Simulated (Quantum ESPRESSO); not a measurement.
Projected density-of-states run, with input and output: FeSi2 (part 2 of 3)

FeSi2 (3 atoms in the cell); Kohn-Sham DFT of a periodic cell, PBEsol, DFT+U, GBRV 1.5 PBEsol, spin-polarised (Quantum ESPRESSO 7.5); cutoff 761.92 eV, 8×8×4 k-mesh, fermi-dirac of 0.05 eV, collinear spins. The structure derives from an entry of the Crystallography Open Database.

Geometry of the input (Å; fractional positions):
```
2.6840  0.0000  0.0000
0.0000  2.6840  0.0000
0.0000  0.0000  5.1280
Fe 0.0000  0.0000  0.0000
Si 0.5000  0.5000  0.7300
Si 0.5000  0.5000  0.2700
```

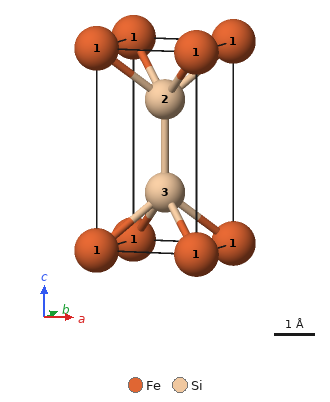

*The structure as given in the input (ball-and-stick view of the cell of the calculation, seen slightly off an axis; atoms are numbered from 1 in the order of the input).*

### What the program printed, continued
```
     total energy              =    -268.92413582 Ry
     estimated scf accuracy    <       0.00057928 Ry

     total magnetization       =     2.23 Bohr mag/cell
     absolute magnetization    =     2.76 Bohr mag/cell

     iteration # 10     ecut=    56.00 Ry     beta= 0.30
     Davidson diagonalization with overlap
     c_bands:  1 eigenvalues not converged
     ethr =  2.41E-06,  avg # of iterations =  3.0

     total energy              =    -268.92530463 Ry
     estimated scf accuracy    <       0.00159328 Ry

     total magnetization       =     2.23 Bohr mag/cell
     absolute magnetization    =     2.73 Bohr mag/cell

     iteration # 11     ecut=    56.00 Ry     beta= 0.30
     Davidson diagonalization with overlap
     ethr =  2.41E-06,  avg # of iterations =  2.0

     total energy              =    -268.92578582 Ry
     estimated scf accuracy    <       0.00003769 Ry

     total magnetization       =     2.23 Bohr mag/cell
     absolute magnetization    =     2.75 Bohr mag/cell

     iteration # 12     ecut=    56.00 Ry     beta= 0.30
     Davidson diagonalization with overlap
     ethr =  1.57E-07,  avg # of iterations =  2.1

     total energy              =    -268.92581279 Ry
     estimated scf accuracy    <       0.00001108 Ry

     total magnetization       =     2.23 Bohr mag/cell
     absolute magnetization    =     2.75 Bohr mag/cell

     iteration # 13     ecut=    56.00 Ry     beta= 0.30
     Davidson diagonalization with overlap
     ethr =  4.62E-08,  avg # of iterations =  2.4

     total energy              =    -268.92585332 Ry
     estimated scf accuracy    <       0.00001887 Ry

     total magnetization       =     2.22 Bohr mag/cell
     absolute magnetization    =     2.75 Bohr mag/cell

     iteration # 14     ecut=    56.00 Ry     beta= 0.30
     Davidson diagonalization with overlap
     ethr =  4.62E-08,  avg # of iterations =  1.2

     total energy              =    -268.92585977 Ry
     estimated scf accuracy    <       0.00000524 Ry

     total magnetization       =     2.23 Bohr mag/cell
     absolute magnetization    =     2.75 Bohr mag/cell

     iteration # 15     ecut=    56.00 Ry     beta= 0.30
     Davidson diagonalization with overlap
     ethr =  2.18E-08,  avg # of iterations =  1.1

     total energy              =    -268.92586137 Ry
     estimated scf accuracy    <       0.00000063 Ry

     total magnetization       =     2.23 Bohr mag/cell
     absolute magnetization    =     2.75 Bohr mag/cell

     iteration # 16     ecut=    56.00 Ry     beta= 0.30
     Davidson diagonalization with overlap
     ethr =  2.62E-09,  avg # of iterations =  2.0

     total energy              =    -268.92586179 Ry
     estimated scf accuracy    <       0.00000004 Ry

     total magnetization       =     2.23 Bohr mag/cell
     absolute magnetization    =     2.75 Bohr mag/cell

     iteration # 17     ecut=    56.00 Ry     beta= 0.30
     Davidson diagonalization with overlap
     ethr =  1.75E-10,  avg # of iterations =  3.3

     total energy              =    -268.92586183 Ry
     estimated scf accuracy    <          1.3E-09 Ry

     total magnetization       =     2.23 Bohr mag/cell
     absolute magnetization    =     2.75 Bohr mag/cell

     iteration # 18     ecut=    56.00 Ry     beta= 0.30
     Davidson diagonalization with overlap
     ethr =  5.34E-12,  avg # of iterations =  3.6

     Magnetic moment per site  (integrated on atomic sphere of radius R)
     atom   1 (R=0.229)  charge= 14.4353  magn=  2.3794
     atom   2 (R=0.229)  charge=  1.8813  magn= -0.0645
     atom   3 (R=0.229)  charge=  1.8813  magn= -0.0645

     End of self-consistent calculation

     =================== HUBBARD OCCUPATIONS ===================
     ------------------------ ATOM    1 ------------------------
     Tr[ns(  1)] (up, down, total) =   4.58037  2.08539  6.66576
     Atomic magnetic moment for atom   1 =   2.49498
     SPIN  1
     eigenvalues:
       0.875  0.907  0.907  0.933  0.959
     eigenvectors (columns):
      -0.000  0.000  0.000  1.000  0.000
      -0.000  0.526  0.851 -0.000  0.000
      -0.000  0.851 -0.526 -0.000  0.000
       0.000 -0.000 -0.000 -0.000  1.000
       1.000  0.000 -0.000  0.000 -0.000
     occupation matrix ns (before diag.):
       0.933 -0.000 -0.000  0.000  0.000
      -0.000  0.907 -0.000  0.000  0.000
      -0.000 -0.000  0.907  0.000  0.000
       0.000  0.000  0.000  0.959 -0.000
       0.000  0.000  0.000 -0.000  0.875
     SPIN  2
     eigenvalues:
       0.146  0.146  0.178  0.793  0.822
     eigenvectors (columns):
       0.000  0.000 -0.000  0.000 -1.000
       0.596  0.803  0.000 -0.000  0.000
       0.803 -0.596  0.000 -0.000  0.000
      -0.000 -0.000  1.000  0.000 -0.000
      -0.000  0.000  0.000 -1.000 -0.000
     occupation matrix ns (before diag.):
       0.822 -0.000 -0.000  0.000  0.000
      -0.000  0.146 -0.000  0.000  0.000
      -0.000 -0.000  0.146  0.000  0.000
       0.000  0.000  0.000  0.178 -0.000
       0.000  0.000  0.000 -0.000  0.793

     Number of occupied Hubbard levels =    6.6658

 ------ SPIN UP ------------

          k = 0.0000 0.0000 0.0000 (  1775 PWs)   bands (ev):

   -73.4723 -39.7438 -39.6761 -39.6761   0.1662   4.9595   5.4781   6.3192
     8.5830   8.5830   9.5166  10.1162  18.7036  18.7036  20.5936  21.2109
    21.9565  22.3402  23.5114  23.5114  25.5039  25.5039

          k = 0.0000 0.0000 0.2064 (  1751 PWs)   bands (ev):

   -73.4723 -39.7438 -39.6761 -39.6761   0.5042   3.2237   6.3224   6.7959
     8.5776   8.5776  10.1164  10.3674  17.7114  19.0561  19.0561  20.8619
    22.0279  22.0279  22.7123  23.6949  27.5119  27.5120

          k = 0.0000 0.0000-0.4128 (  1728 PWs)   bands (ev):

   -73.4722 -39.7438 -39.6761 -39.6761   1.2650   1.8673   6.3256   7.2194
     8.5723   8.5723  10.1165  11.8189  15.4496  19.7386  19.7386  20.6204
    20.7618  20.7618  22.9741  24.2918  27.6768  30.7834

          k = 0.0000 0.1972 0.0000 (  1758 PWs)   bands (ev):

   -73.4704 -39.7416 -39.6965 -39.6744   0.4870   5.0429   5.7578   6.4770
     8.6163   8.6187   9.5709   9.9094  16.0374  19.0980  20.0090  20.9354
    21.6835  22.7821  23.6329  24.1771  25.1726  25.8912

          k = 0.0000 0.1972 0.2064 (  1761 PWs)   bands (ev):

   -73.4704 -39.7416 -39.6965 -39.6744   0.8214   3.4618   6.4644   6.9360
     8.4128   8.6115   9.9101  10.6283  16.3100  18.0576  18.8835  19.4518
    22.2517  22.4895  23.6440  25.5975  25.8759  27.7785

          k = 0.0000 0.1972-0.4128 (  1758 PWs)   bands (ev):

   -73.4704 -39.7417 -39.6965 -39.6744   1.5952   2.1164   6.4736   7.3927
     8.2600   8.6066   9.9109  12.2161  15.4966  17.4628  17.4865  20.1955
    20.9505  22.4618  24.1056  26.4790  27.9474  28.5677

          k = 0.0000 0.3943 0.0000 (  1750 PWs)   bands (ev):

   -73.4661 -39.7450 -39.7363 -39.6702   1.4239   5.1878   6.3675   6.9089
     8.6974   8.8950   9.4545   9.6219  12.8713  17.1412  19.4038  20.1557
    21.8940  21.9619  23.9723  26.2878  26.8783  26.9192

          k = 0.0000 0.3943 0.2064 (  1758 PWs)   bands (ev):

   -73.4661 -39.7450 -39.7363 -39.6702   1.7422   4.0834   6.6756   7.2337
     8.3221   8.6936   9.4561  10.9750  13.2902  15.9558  18.5831  20.4908
    21.2817  22.8788  23.2116  26.2525  28.4432  28.4819

          k = 0.0000 0.3943-0.4128 (  1760 PWs)   bands (ev):

   -73.4661 -39.7450 -39.7363 -39.6702   2.5488   2.8123   6.7261   7.7308
     7.8186   8.6898   9.4577  12.2783  14.1629  15.3795  15.9347  21.4195
    21.4820  22.9979  23.9115  25.0727  27.0033  30.3977

          k = 0.0000 0.5915 0.0000 (  1750 PWs)   bands (ev):

   -73.4618 -39.7929 -39.7310 -39.6659   2.8859   5.2357   6.3992   7.4705
     8.7793   9.0481   9.4845   9.6337  11.0397  14.6892  16.7390  21.6290
    22.0879  23.2927  24.4146  26.9109  27.8737  28.4850

          k = 0.0000 0.5915 0.2064 (  1749 PWs)   bands (ev):

   -73.4618 -39.7929 -39.7310 -39.6659   3.1406   4.7593   6.5613   7.4987
     8.5293   8.7762   9.0500  10.1720  11.7753  14.3883  18.1681  19.8788
    21.8427  23.7789  23.9305  26.2215  27.5064  27.5148

          k = 0.0000 0.5915-0.4128 (  1762 PWs)   bands (ev):

   -73.4618 -39.7929 -39.7310 -39.6659   3.7170   4.0020   6.6797   7.5404
     8.1294   8.7732   9.0519  10.3388  11.8901  16.2677  16.3018  21.0243
    22.1968  22.4168  23.1335  25.3842  26.5697  28.4089

          k = 0.0000-0.7886 0.0000 (  1748 PWs)   bands (ev):

   -73.4601 -39.8126 -39.7287 -39.6642   4.2582   5.2266   5.4263   7.5746
     8.8134   8.8912   9.7567  10.2795  10.5791  13.4670  15.6092  22.1432
    22.7289  24.3518  24.6509  25.5012  27.2107  28.8758

          k = 0.0000-0.7886 0.2064 (  1760 PWs)   bands (ev):

   -73.4600 -39.8126 -39.7288 -39.6642   4.2218   5.3402   5.6176   7.6405
     8.8105   8.8930   9.1354   9.2613  11.0310  14.6079  16.9238  20.2135
    22.6643  24.4307  24.5981  25.1403  25.8872  28.0543

          k = 0.0000-0.7886-0.4128 (  1752 PWs)   bands (ev):

   -73.4600 -39.8126 -39.7288 -39.6642   4.1896   5.4594   5.8576   7.9414
     8.1354   8.8077   8.8632   8.8948  11.1371  16.4937  17.8842  18.9914
    21.6389  22.6011  24.5540  26.2736  26.5348  26.6070

          k = 0.1972 0.1972 0.0000 (  1759 PWs)   bands (ev):

   -73.4686 -39.7394 -39.6951 -39.6941   0.8026   5.1421   6.0404   6.6274
     8.2797   9.0221   9.5855   9.7290  15.9206  16.8997  19.6572  21.2325
    21.6477  23.0836  23.1209  23.5343  25.2912  27.4965

          k = 0.1972 0.1972 0.2064 (  1762 PWs)   bands (ev):

   -73.4686 -39.7395 -39.6951 -39.6941   1.1333   3.6970   6.6334   7.0648
     8.2633   8.6113   9.6750  10.9245  16.2633  16.9796  18.6454  18.6467
    20.0294  24.5087  25.1523  25.2969  25.9549  27.4367

          k = 0.1972 0.1972-0.4128 (  1766 PWs)   bands (ev):

   -73.4686 -39.7395 -39.6951 -39.6941   1.9177   2.3660   6.6394   7.5437
     8.2469   8.3657   9.6789  12.6309  15.6068  17.1619  17.3105  18.5120
    18.5270  25.3016  25.8874  26.8130  28.2938  28.5540

          k = 0.1972 0.3943 0.0000 (  1765 PWs)   bands (ev):

   -73.4642 -39.7429 -39.7342 -39.6902   1.7218   5.3279   6.6630   7.0132
     8.0984   9.1951   9.5580   9.7640  13.1244  17.3555  17.4173  19.7503
    21.3748  22.3215  23.7392  24.2787  27.2094  27.9448

          k = 0.1972 0.3943 0.2064 (  1759 PWs)   bands (ev):

   -73.4641 -39.7429 -39.7342 -39.6902   2.0355   4.3079   6.9114   7.3312
     8.0483   8.7627   9.2147  11.3825  13.5430  16.1471  17.5407  19.2850
    20.2513  21.6965  25.6850  26.0086  27.3722  28.6519

          k = 0.1972 0.3943-0.4128 (  1758 PWs)   bands (ev):

   -73.4641 -39.7429 -39.7342 -39.6902   2.8420   3.0635   6.9436   7.7391
     7.9055   8.4642   9.2172  12.7590  14.4651  15.4710  16.0713  18.6446
    19.1729  24.2328  25.0414  27.2194  27.9324  28.4298

          k = 0.1972 0.5915 0.0000 (  1761 PWs)   bands (ev):

   -73.4598 -39.7906 -39.7289 -39.6857   3.1413   5.4087   6.6964   7.4595
     8.1372   8.8539   9.8630  10.3807  11.2269  14.8748  16.9669  18.5818
    22.0113  23.6136  23.8367  25.2555  25.5754  27.6092

          k = 0.1972 0.5915 0.2064 (  1767 PWs)   bands (ev):

   -73.4598 -39.7906 -39.7289 -39.6857   3.3928   4.9653   6.8090   7.4742
     8.1290   8.8558   9.1465  10.5761  12.1182  14.5130  18.3585  18.8730
    20.4880  21.5029  24.6792  25.6926  26.6637  26.9411

          k = 0.1972 0.5915-0.4128 (  1758 PWs)   bands (ev):

   -73.4598 -39.7906 -39.7289 -39.6857   3.9706   4.2207   6.9062   7.4696
     8.1436   8.6345   9.0309  10.7726  12.0713  16.4540  16.5605  19.5416
    20.6172  21.4030  22.8649  25.3518  25.9500  29.0303

          k = 0.1972-0.7886 0.0000 (  1758 PWs)   bands (ev):

   -73.4580 -39.8101 -39.7267 -39.6839   4.3984   5.4078   5.7853   7.7894
     8.1975   8.4055  10.5238  10.5793  11.1130  13.5381  15.7403  19.3452
    22.4202  22.8936  25.0718  25.0880  25.9608  26.6055

          k = 0.1972-0.7886 0.2064 (  1770 PWs)   bands (ev):

   -73.4580 -39.8101 -39.7267 -39.6839   4.4211   5.4138   5.9832   7.7232
     8.2170   8.5392   9.8305   9.8665  11.1333  14.8177  17.1791  19.2730
    21.0649  22.7197  23.2488  24.6809  25.7262  26.9909

          k = 0.1972-0.7886-0.4128 (  1756 PWs)   bands (ev):

   -73.4580 -39.8101 -39.7267 -39.6839   4.4439   5.4204   6.2459   7.5920
     8.2657   8.9676   9.0155   9.2700  11.1389  16.8774  17.8788  19.4490
    20.2001  21.7040  21.9662  24.2263  24.3396  29.1176

          k = 0.3943 0.3943 0.0000 (  1765 PWs)   bands (ev):

   -73.4597 -39.7390 -39.7368 -39.7290   2.5749   5.6394   7.1324   7.4012
     7.5745   8.8660  10.0663  10.4111  13.0872  15.1074  17.6732  18.6397
    20.3380  20.8750  23.0247  23.2903  26.1348  26.9477

          k = 0.3943 0.3943 0.2064 (  1759 PWs)   bands (ev):

   -73.4597 -39.7390 -39.7368 -39.7290   2.8685   4.8753   7.4127   7.5331
     7.5496   8.8722   9.0056  12.2052  13.4930  15.3129  16.3284  17.7200
    19.9249  22.1968  22.4926  24.0601  26.2617  28.7767

          k = 0.3943 0.3943-0.4128 (  1768 PWs)   bands (ev):

   -73.4597 -39.7390 -39.7368 -39.7290   3.6473   3.7625   7.4388   7.4775
     8.0274   8.4018   8.8784  13.5935  14.4572  14.8363  16.2475  16.8915
    17.3906  24.3915  24.6175  25.2274  25.4043  25.6378

          k = 0.3943 0.5915 0.0000 (  1780 PWs)   bands (ev):

   -73.4553 -39.7849 -39.7329 -39.7239   3.8161   5.8467   7.1258   7.3786
     7.7273   8.9034  10.4612  11.5085  11.6104  15.4629  15.7055  17.6144
    19.0872  20.7524  21.9230  23.6110  25.1544  26.6049

          k = 0.3943 0.5915 0.2064 (  1768 PWs)   bands (ev):

   -73.4553 -39.7849 -39.7328 -39.7239   4.0513   5.4454   7.1470   7.4533
     7.8933   8.9550   9.5787  11.3008  12.8871  14.8786  15.9666  18.2364
    19.4268  20.6723  21.5452  23.2940  23.8341  26.8807

          k = 0.3943 0.5915-0.4128 (  1768 PWs)   bands (ev):

   -73.4553 -39.7849 -39.7328 -39.7239   4.6665   4.6936   7.1252   7.5313
     8.2409   8.7427   9.0979  11.7558  12.4363  15.7072  17.0708  17.5545
    18.1841  21.5603  22.4413  22.6586  23.1903  26.1581

          k = 0.3943-0.7886 0.0000 (  1784 PWs)   bands (ev):

   -73.4535 -39.8042 -39.7308 -39.7217   4.6841   5.8759   6.7653   7.3895
     8.1552   8.3240  10.5480  11.6510  12.6343  13.7722  16.1451  16.5954
    19.4424  19.7033  22.4987  22.9373  25.5369  26.9889

          k = 0.3943-0.7886 0.2064 (  1772 PWs)   bands (ev):

   -73.4535 -39.8042 -39.7308 -39.7217   4.8284   5.6507   6.8900   7.3533
     8.4225   8.5027  10.4948  10.5878  11.7029  15.3714  16.6916  17.8317
    18.9752  19.8025  21.8576  22.0864  24.4563  25.4247

          k = 0.3943-0.7886-0.4128 (  1772 PWs)   bands (ev):

   -73.4535 -39.8042 -39.7308 -39.7217   5.1329   5.2810   7.0406   7.2969
     8.5821   9.2470   9.4706  10.2983  11.1253  16.7124  17.7043  18.2904
    19.3499  19.9110  20.9520  21.3109  21.9446  26.6534

          k = 0.5915 0.5915 0.0000 (  1790 PWs)   bands (ev):

   -73.4510 -39.7799 -39.7787 -39.7188   4.5529   6.2914   6.9096   7.4068
     8.4865   9.1062  11.1027  11.2824  12.7845  14.7305  16.3346  16.6197
    18.0203  18.0291  19.4809  21.2347  25.6139  26.9061

          k = 0.5915 0.5915 0.2064 (  1774 PWs)   bands (ev):

   -73.4510 -39.7799 -39.7787 -39.7188   4.7277   5.9476   6.8228   7.8314
     8.5542   9.1458  10.2498  11.4861  13.0073  14.8523  15.7155  16.2273
    18.3160  20.3113  20.3135  20.6271  22.8216  27.6882

          k = 0.5915 0.5915-0.4128 (  1776 PWs)   bands (ev):

   -73.4510 -39.7799 -39.7787 -39.7189   5.0186   5.5522   6.7442   8.3896
     8.6101   9.1915   9.3729  12.1827  12.7874  13.5292  16.1482  17.9115
    18.8153  18.8870  19.9508  23.1014  23.1341  24.4321

          k = 0.5915-0.7886 0.0000 (  1792 PWs)   bands (ev):

   -73.4492 -39.7983 -39.7770 -39.7168   4.8330   6.4036   6.8392   8.0796
     8.7278   8.9424  10.3524  11.8274  14.2173  14.5130  15.5297  16.7357
    16.7904  17.4184  19.4842  19.7464  25.7466  26.1136

          k = 0.5915-0.7886 0.2064 (  1772 PWs)   bands (ev):

   -73.4492 -39.7983 -39.7770 -39.7168   4.9486   6.2064   6.7126   8.3537
     8.9664   9.0879  10.5384  11.0114  13.0347  14.4903  16.2330  16.8953
    16.9428  18.4276  19.5356  20.8116  23.6675  26.1299

          k = 0.5915-0.7886-0.4128 (  1756 PWs)   bands (ev):

   -73.4492 -39.7983 -39.7769 -39.7168   5.0936   6.0012   6.6118   8.6215
     8.9903   9.6265  10.2477  11.0066  11.7885  14.2384  16.4332  17.0927
    18.2886  18.3813  20.0623  22.1745  22.7764  24.8320

          k =-0.7886-0.7886 0.0000 (  1776 PWs)   bands (ev):

   -73.4475 -39.7959 -39.7959 -39.7147   4.8445   6.6462   6.6462   8.8084
     9.6987   9.6987   9.7177  10.7453  14.6588  15.7028  16.2905  16.2905
    16.9368  17.0947  17.0947  17.5267  24.5554  26.4481

          k =-0.7886-0.7886 0.2064 (  1764 PWs)   bands (ev):

   -73.4475 -39.7959 -39.7959 -39.7147   4.9228   6.5444   6.5444   8.8832
     9.7177  10.1367  10.1367  10.2771  14.3040  14.3040  15.1725  15.4786
    17.3111  17.4573  19.6235  19.6235  24.0967  25.8407

          k =-0.7886-0.7886-0.4128 (  1760 PWs)   bands (ev):

   -73.4475 -39.7959 -39.7959 -39.7147   5.0061   6.4530   6.4530   8.9620
     9.7177   9.8892  10.7505  10.7505  13.1041  13.1041  15.2328  15.4799
    17.1674  18.4757  22.1440  22.2953  22.2953  24.0463

 ------ SPIN DOWN ----------

          k = 0.0000 0.0000 0.0000 (  1775 PWs)   bands (ev):

   -70.5233 -36.8823 -36.8104 -36.8104   0.1643   4.9113   5.9835  11.4149
    12.6099  13.9997  16.4804  16.4804  18.7128  18.7128  20.5786  21.9861
    22.1418  22.2920  24.5718  24.5718  25.5688  25.5688

          k = 0.0000 0.0000 0.2064 (  1751 PWs)   bands (ev):

   -70.5233 -36.8823 -36.8104 -36.8104   0.5024   3.2371   7.7887  11.5389
    12.6101  14.0313  16.3570  16.3570  18.1518  19.1487  19.1487  20.9378
    22.9011  22.9011  23.3166  23.7447  27.7728  27.7728

          k = 0.0000 0.0000-0.4128 (  1728 PWs)   bands (ev):

   -70.5233 -36.8823 -36.8104 -36.8104   1.2658   1.8662   8.9388  11.7947
    12.6103  14.0640  16.2538  16.2538  16.4338  19.7394  19.7394  20.4961
    21.8304  21.8304  23.8881  24.2534  28.0202  30.8316

          k = 0.0000 0.1972 0.0000 (  1758 PWs)   bands (ev):

   -70.5212 -36.8796 -36.8335 -36.8083   0.4848   5.1680   6.2904  11.4231
    12.3224  13.3793  15.5827  16.6018  17.2462  19.1569  20.7523  21.6620
    21.9392  23.0723  24.5782  24.5860  25.2927  25.9816

          k = 0.0000 0.1972 0.2064 (  1761 PWs)   bands (ev):

   -70.5212 -36.8797 -36.8335 -36.8083   0.8219   3.5258   8.0480  11.5875
    12.3240  13.4691  15.2309  16.4911  17.5715  18.5815  19.5996  20.3665
    22.7420  23.0485  23.7407  25.6707  26.4616  28.0075

          k = 0.0000 0.1972-0.4128 (  1758 PWs)   bands (ev):

   -70.5212 -36.8797 -36.8335 -36.8083   1.5953   2.1508   9.1519  11.9183
    12.3256  13.5879  14.9581  16.3958  16.4445  18.5572  19.5422  20.2578
    21.9224  22.4031  24.5093  26.4867  28.3526  28.9153

          k = 0.0000 0.3943 0.0000 (  1750 PWs)   bands (ev):
```

Cost: the Quantum ESPRESSO run behind this (3 atoms in its input) took 2.1 min of wall time on 2 MPI ranks of Intel Xeon Platinum 8488C (Sapphire Rapids). The host was shared, so the time is rough.
